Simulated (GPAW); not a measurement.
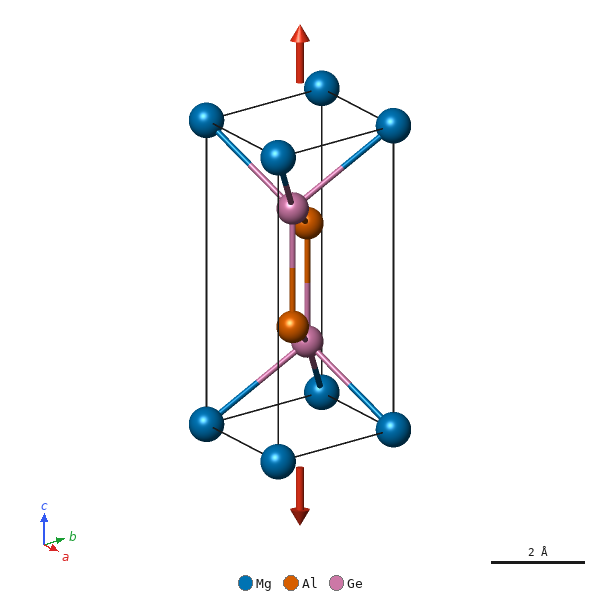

MgAl2Ge2, CaAl₂Si₂ type, space group P-3m1 (No. 164). The run's cell of 5 atoms is drawn unstrained, with atoms on its boundary repeated; the arrows mark the Cartesian direction z (along c), along which it is stretched or compressed while the other dimensions are held. The atoms keep their fractional positions. The cell is a structure listed in the Materials Project. It needn't be the stable form of this composition.

Alike in all runs: GPAW 26.7.0; functional PBEsol; potentials PAW data sets generated in the run's folder for this functional; cutoff 800 eV; k mesh 6 × 6 × 3 on the run's cell of 5 atoms; occupations fermi-dirac, width 0.05 eV; no spin polarisation; no spin-orbit coupling. Stress is positive in compression, averaged over the directions named.

```tsv
strain (%)	ΔE (meV/atom)	stress along z (GPa)	stress across, x/y (GPa)
−4	15.3	6.22	2.21
−2	4.2	3.07	1.55
−1	1.3	1.67	1.26
0	0.0	0.35	1.00
+1	0.3	-0.89	0.74
+2	?	?	?
+4	9.4	-3.88	-0.07
```

> Fit the stress along the strain with a parabola, read off its slope at zero strain, and fill in the missing row.

The slope at zero strain is -126 GPa per unit strain, so the clamped-ion stiffness of this cell along z (C33 in these Cartesian axes) is about 130 GPa. The fit puts the stress at +2 % at -1.98 GPa. The run gave -2.01 GPa along, 0.49 GPa across and ΔE = 2.1 meV/atom.

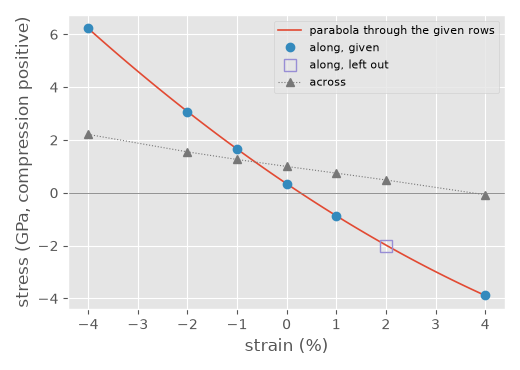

Stress against strain.

Caveat: the density grid can change from cell to cell, which puts small steps into energies and stress; letting the atoms relax at each strain would lower the stiffness, in open frameworks by much.

Timing: 7 timed runs behind this (PBEsol single point; inputs of 5 atoms) needed 32 to 33 s of wall time each (median 33 s), on one thread of Arm Neoverse V2. The hosts were shared, so the times are rough.
